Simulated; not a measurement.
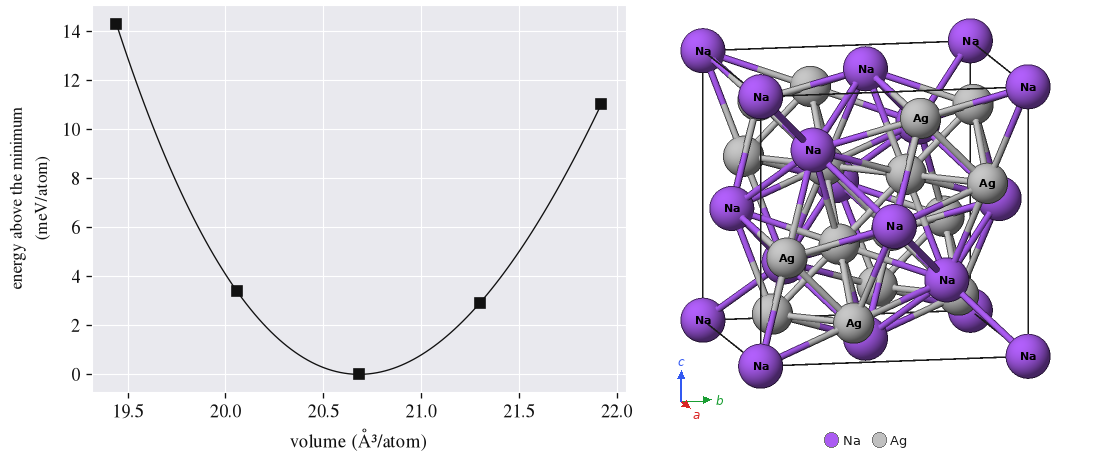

The figure shows the energy above the minimum against volume for NaAg₂, space group Fd-3m (No. 227). The conventional cell is drawn beside the plot.

Structure:
```xyz
6
Lattice="0.0000 3.9588 3.9588 3.9588 0.0000 3.9588 3.9588 3.9588 0.0000" Properties=species:S:1:pos:R:3 pbc="T T T"
Na    3.9588    3.9588    3.9588
Na    5.9382    5.9382    5.9382
Ag    0.9897    0.9897    0.9897
Ag    0.9897    2.9691    2.9691
Ag    2.9691    2.9691    0.9897
Ag    2.9691    0.9897    2.9691
```

Method: third-order Birch-Murnaghan fit to density functional energies at scaled volumes of the given relaxed cell, shape and atoms relaxed at each volume (as far as symmetry leaves them free); energies count from the fitted minimum; plane waves with PAW datasets, Γ-centred k mesh. Level: r2SCAN, no spin polarisation.

```json
{"setting": "wave cutoff", "value": "500 eV"}
{"setting": "k mesh", "value": "8×8×8"}
{"setting": "occupations", "value": "Gaussian"}
{"setting": "smearing width", "value": "0.1 eV"}
```

From this curve and the settings, what does the calculation give for the pressure at the same points?

The pressure falls from 3.95 GPa at volume 19.440 Å³/atom to −2.68 GPa at 21.922 Å³/atom, and changes sign near 20.69 Å³/atom.

```csv
volume (Å³/atom),pressure (GPa)
19.440,3.95
20.061,1.79
20.681,0.01
21.302,-1.46
21.922,-2.68
```

Wall time of the runs with 6 atoms in the input, where recorded: r2SCAN single point (4 runs), 20 to 23 s each; r2SCAN cell relaxation, 63 s. They ran on one thread of Arm Neoverse V2. Launch command: `dft run input.yaml --threads 1 --pin off --max-ram 2560MiB --backend cpu --events-out ev --progress --plain --runs-dir out`. The times give a sense of scale, and aren't a controlled comparison. The hosts were shared, so the times are rough. The program was a development build.
